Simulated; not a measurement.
SrFe₂As₂: several calculations on one system

Part 1: Relaxation

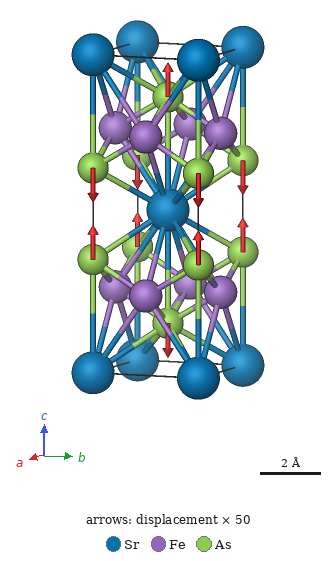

A relaxation of a crystal of SrFe2As2 (set up in I4/mmm). The starting structure is drawn; red arrows show the displacements (the part carried along by the change of the cell is left out), 50 times their true length.

A ball-and-stick model of the conventional cell (2 times the calculation's cell), seen slightly off an axis. Lengths and directions refer to the drawn axes.

Case: volume × 0.94, shape and atoms relaxed.

Computed with DFT PBEsol, scalar-relativistic, plane waves, PAW.

The input:
```yaml
crystal:
  lattice:
    - [-1.9368162623, 1.9368162623, 5.4268359038]
    - [1.9368162623, -1.9368162623, 5.4268359038]
    - [1.9368162623, 1.9368162623, -5.4268359038]
  atoms:
    - { symbol: Sr, position: [0.0, 0.0, 0.0] }
    - { symbol: Fe, position: [0.25, 0.75, 0.5] }
    - { symbol: Fe, position: [0.75, 0.25, 0.5] }
    - { symbol: As, position: [0.3559605149, 0.3559605149, 0.0] }
    - { symbol: As, position: [0.6440394851, 0.6440394851, 0.0] }
basis:
  ecutwfc: 420
kpoints:
  mp_grid: { grid: [12, 12, 12] }
hamiltonian:
  xc: pbesol
scf:
  occupations: { method: gaussian, width: 0.1 }
output:
  forces: true
  stress: true
  eigenvalues: true
  write_density: true
  write_potential: true
  elf: true
  volumetric_format: npy
relax:
  adjacent_minimum: "off"
  f_tol: 0.01
  max_steps: 30
  cell: { stress_tol: 0.1, fix: [volume] }
```

Run as
```bash
dft run input.yaml --threads 2 --pin off --max-ram 5120MiB --backend cpu --events-out ev --progress --plain --runs-dir out
```

What did the optimiser do to the structure, and how much energy did it gain?

After 3 accepted moves (4 points after the start) the energy has fallen by 17.3 meV per cell of the calculation. Largest force component: 0.34 eV/Å at the start, 0.0016 eV/Å at the end. The pressure goes from 6.80 to 4.62 GPa. The SCF was repeated once at an unchanged geometry on a basis and grid sized afresh for the cell, which shifted the energy by 0.1 meV per cell of the calculation at most. The largest moves relative to the cell, 0.024 Å, are those of As4 and As5. As4 goes along +c. Sr and Fe stay in place. The drawn cell changes at constant volume: a = b 3.874 → 3.921 Å (+1.2 %), c 10.854 → 10.591 Å (−2.4 %). Near-neighbour distances that change, for instance: Sr1–As4 3.863 → 3.794 Å, Sr1–Fe2 3.334 → 3.295 Å, Fe2–As4 2.253 → 2.271 Å. The space group stays I4/mmm (No. 139). The run took 120 s on 2 threads of Arm Neoverse V2 (shared host), peak memory 0.77 GiB.

Limits of the set-up: an element that often carries a moment was run without spin polarisation.

Part 2: Relaxation

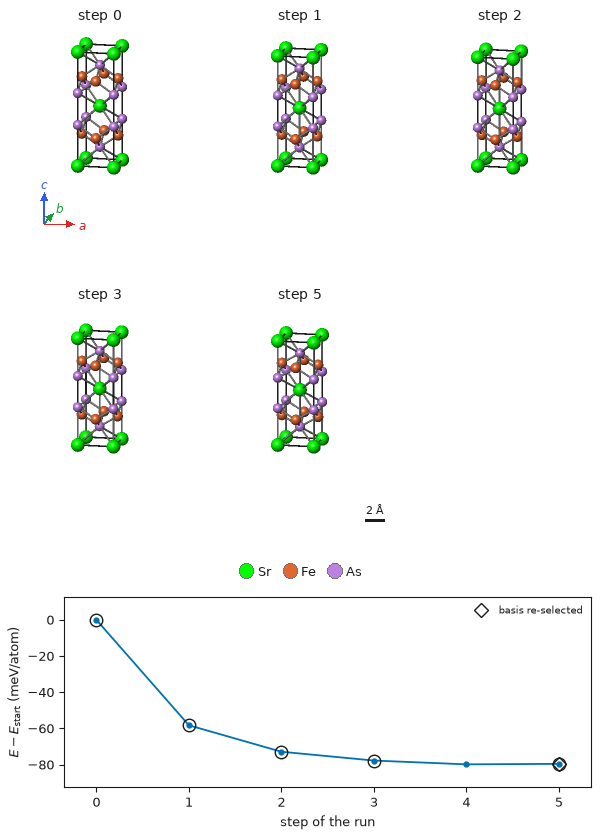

Frames of a relaxation of a crystal of SrFe$_{2}$As$_{2}$ (set up in I4/mmm) (coarse preliminary run), marked on the history of the run. The picture is a ball-and-stick view of the conventional cell (2 times the calculation's cell), seen slightly off an axis. Lengths and directions refer to the drawn axes.

These are results of DFT PBEsol, scalar-relativistic, plane waves, PAW, not measurements.

The input:
```yaml
crystal:
  lattice:
    - [-1.96215, 1.96215, 6.1822]
    - [1.96215, -1.96215, 6.1822]
    - [1.96215, 1.96215, -6.1822]
  atoms:
    - { symbol: Sr, position: [0.0, 0.0, 0.0] }
    - { symbol: Fe, position: [0.25, 0.75, 0.5], spin: 0.71 }
    - { symbol: Fe, position: [0.75, 0.25, 0.5], spin: 0.71 }
    - { symbol: As, position: [0.36, 0.36, 0.0] }
    - { symbol: As, position: [0.64, 0.64, 0.0] }
basis:
  ecutwfc: 420
kpoints:
  mp_grid: { grid: [8, 8, 8] }
hamiltonian:
  xc: pbesol
scf:
  occupations: { method: gaussian, width: 0.1 }
output:
  forces: true
  stress: true
  eigenvalues: true
  populations: true
magnetization:
  spin_polarized: true
relax:
  adjacent_minimum: "off"
  f_tol: 0.05
  max_steps: 80
  cell: { stress_tol: 0.5 }
```

Launched with:
```bash
dft run input.yaml --threads 2 --pin off --max-ram 5120MiB --backend cpu --events-out ev --progress --plain --runs-dir out
```

Q: What happens along the run?

A: The largest moves relative to the cell, 0.070 Å, are those of As4 and As5. As4 goes along −c. Fe and Sr stay in place. The volume changes by −8.9 %, with a = b 3.924 → 3.920 Å (−0.1 %), c 12.364 → 11.282 Å (−8.8 %). Among the contacts that change: Sr1–As4 4.451 → 3.992 Å, Fe2–As4 2.387 → 2.283 Å, Sr1–As4 (another image) 3.271 → 3.225 Å. Among the angles between lasting bonds that change: As4–Fe3–As4 110.5° → 118.3°, As4–Fe3–As5 108.9° → 105.3°. The space group stays I4/mmm (No. 139). Over 4 accepted moves (5 points after the start) the energy falls by 79.5 meV per atom. Largest force component: 1.4 eV/Å at the start, 0.031 eV/Å at the end. Pressure: −9.25 GPa at the start and 0.04 GPa at the end. The SCF was repeated once at an unchanged geometry on a basis and grid sized afresh for the cell, which shifted the energy by 0.3 meV per atom at most. The program noted that the starting moments weren't kept. From step 0 to 1: volume −7.4 %, energy −58.2 meV per atom. From step 1 to 2: As atoms move most (0.08 Å), volume −1.0 %, energy −14.6 meV per atom. From step 2 to 3: As atoms move most (0.02 Å), volume −0.2 %, energy −4.9 meV per atom. From step 3 to 5: volume −0.5 %, energy −1.8 meV per atom.

```csv
step,"E − E(0), meV/atom","largest force component, eV/Å","pressure, GPa","volume, Å³/atom",note
0,0.00,1.3725,-9.25,19.041,
1,-58.24,0.8848,-2.33,17.629,
2,-72.85,0.2732,1.46,17.455,
3,-77.72,0.0356,0.43,17.427,
4,-79.82,0.0311,0.04,17.338,
5,-79.55,0.0313,0.04,17.338,"same geometry, new basis"
```

Part 3: A change

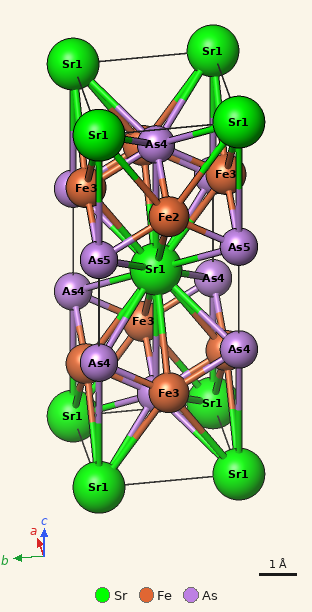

Reference structure: crystalline SrFe₂As₂ (set up in I4/mmm). The picture is a ball-and-stick view of the conventional cell (2 times the calculation's cell), seen from a free direction. Lengths and directions refer to the drawn axes.

Theory: DFT PBEsol, scalar-relativistic, plane waves, PAW. Settings: plane-wave cutoff 420 eV; k-point mesh 12 × 12 × 12; occupations gaussian; smearing width 0.1 eV; no spin polarisation.

Change: The volume is changed by −6.0 %. The cell's shape and the atoms are relaxed at that volume.

What is the effect?

Answer. The energy rises by 14.8 meV per atom. The pressure goes from 0.0 to 4.6 GPa. The volume changes by −6.0 %, with a = b unchanged at 3.921 Å, c 11.268 → 10.591 Å (−6.0 %). The largest moves relative to the cell, 0.044 Å, are those of As4 and As5. As4 goes along +c. Sr and Fe stay in place. Some distances before and after: As–Sr 3.989 → 3.794 Å, Fe–Sr 3.432 → 3.295 Å, As–Sr 3.224 → 3.153 Å, As–Fe 2.284 → 2.271 Å. The space group stays I4/mmm (No. 139).

The changed structure in the same view:

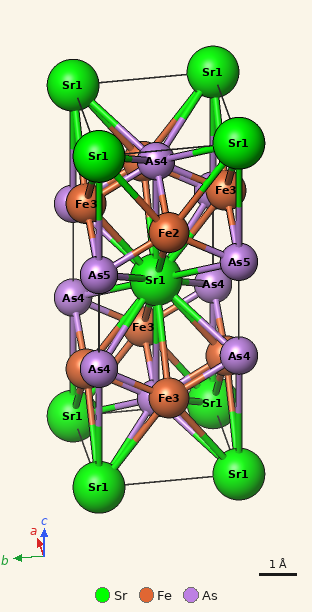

Limits of the set-up: an element that often carries a moment was run without spin polarisation.
